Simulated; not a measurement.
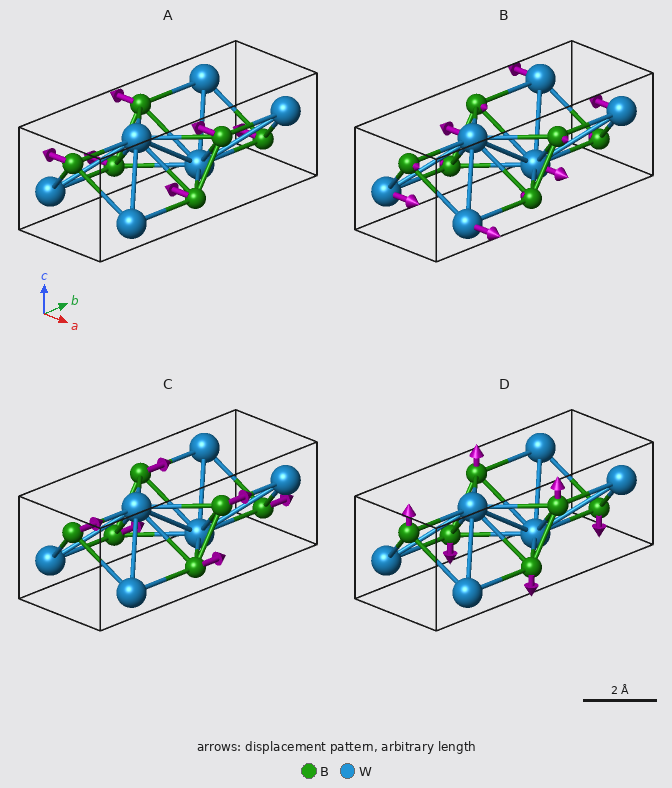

Four optical modes of crystalline BW at the zone centre, in no order. The purple arrows are the displacements of the atoms (eigenvector over the root of the mass), of arbitrary overall length and sign. A ball-and-stick model of the conventional cell (2 times the calculation's cell), seen from a free direction. Lengths and directions refer to the drawn axes.

Level of theory: DFT PBE, scalar-relativistic, plane waves, PAW. Set-up: plane-wave cutoff 420 eV; k-point mesh 14 × 14 × 14; occupations fermi dirac; smearing width 0.15 eV; no spin polarisation.

The frequencies depend somewhat on the k-mesh and the smearing.

Rank the modes by frequency, softest first.

B (151 cm⁻¹), C (465 cm⁻¹), A (570 cm⁻¹), D (650 cm⁻¹). B, B₁g: All motion is along a; atoms of one kind move against one another, with no net shift of any sublattice. C, B₂u: The B sublattice moves against the W sublattice, along b; the kinetic energy is shared as B 94 %, W 6 %. A, B₃u: The B sublattice moves against the W sublattice, along a; the kinetic energy is shared as B 94 %, W 6 %. D, B₃g: The W atoms hardly move; all motion is along c; atoms of one kind move against one another, with no net shift of their sublattice; it stretches the shortest B–B bonds (1.87 Å); the kinetic energy is shared as B 99 %, W 1 %. The crystal is metallic in this run.

Time and hardware: the PBE phonon run behind this took 4.6 min on one thread of Arm Neoverse V1, with a peak memory of 1.5 GiB. Launch command: `dft run input.yaml --threads 1 --pin off --max-ram 3072MiB --backend cpu --events-out ev --progress --plain --runs-dir out`. The host was shared, and the program was a development build.
